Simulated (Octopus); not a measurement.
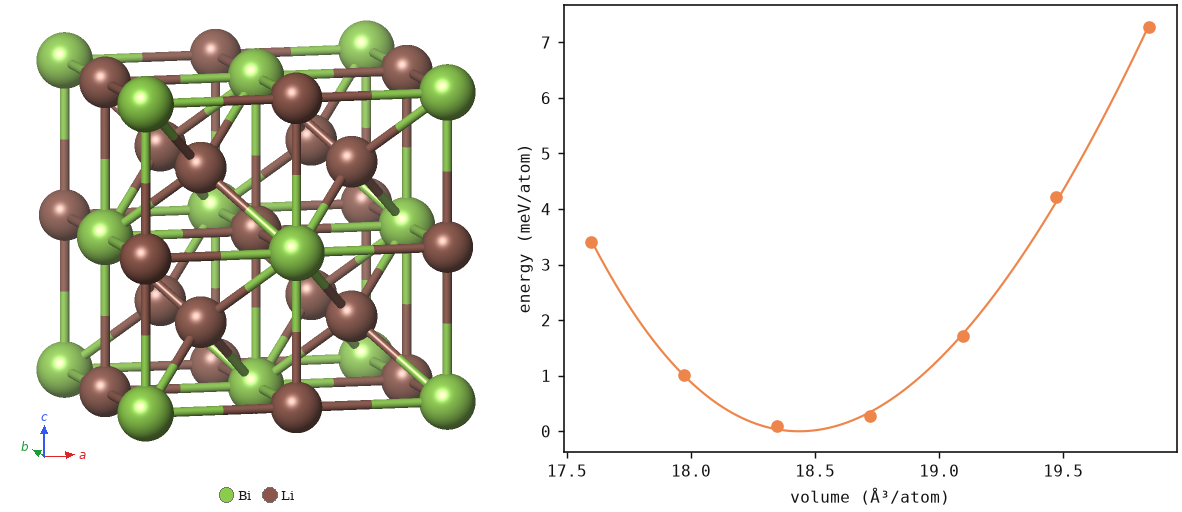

The plot gives the computed energy against volume for Li₃Bi, space group Fm-3m (No. 225). The conventional cell is drawn beside the plot.

Structure:
```cif
data_structure
_symmetry_space_group_name_H-M 'P 1'
_symmetry_Int_Tables_number 1
_cell_length_a 4.7312
_cell_length_b 4.7312
_cell_length_c 4.7312
_cell_angle_alpha 60.000
_cell_angle_beta 60.000
_cell_angle_gamma 60.000
_cell_volume 74.89
loop_
_atom_site_label
_atom_site_type_symbol
_atom_site_fract_x
_atom_site_fract_y
_atom_site_fract_z
_atom_site_occupancy
Bi1 Bi 0.00000 0.00000 0.00000 1
Li1 Li 0.25000 0.25000 0.25000 1
Li2 Li 0.50000 0.50000 0.50000 1
Li3 Li 0.75000 0.75000 0.75000 1
```

How it was computed, with Octopus 16.4: DFT on a real-space grid with pseudopotentials, no spin polarisation; energies at scaled volumes of the given cell, shape and fractions fixed, counted from the fit's minimum, third-order Birch-Murnaghan fit. Level: PBEsol.

- k mesh: 7×7×7
- occupations: Fermi–Dirac
- smearing width: 0.05 eV
- potentials: pseudodojo_pbesol
- program settings: grid points 34,34,34

This calculation gives: equilibrium volume 18.44 Å³/atom and bulk modulus 25.9 GPa.

Now Li is replaced by Rb on all its sites, which gives Rb₃Bi in the same structure. Predict the effect.

The equilibrium volume rises from 18.44 to 44.60 Å³/atom (+142 %) and the bulk modulus falls from 25.9 to 12.6 GPa (−51 %).

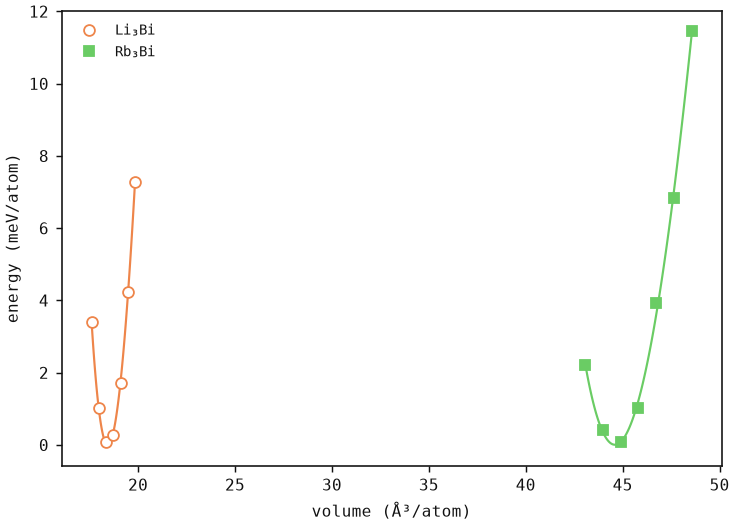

The two results together.

For both, limits of the calculation: spin-orbit coupling left out, heavy elements.

V0 and the bulk modulus come from third-order Birch–Murnaghan fits.

Time and hardware: 16 timed runs behind this (PBEsol equation of state; inputs of 4 atoms) took 4.3 to 39 min of wall time each (median 5.2 min), on one thread of Arm Neoverse V2 or Intel Xeon 6975P-C (Granite Rapids). The hosts were shared with other jobs, which can slow a run.
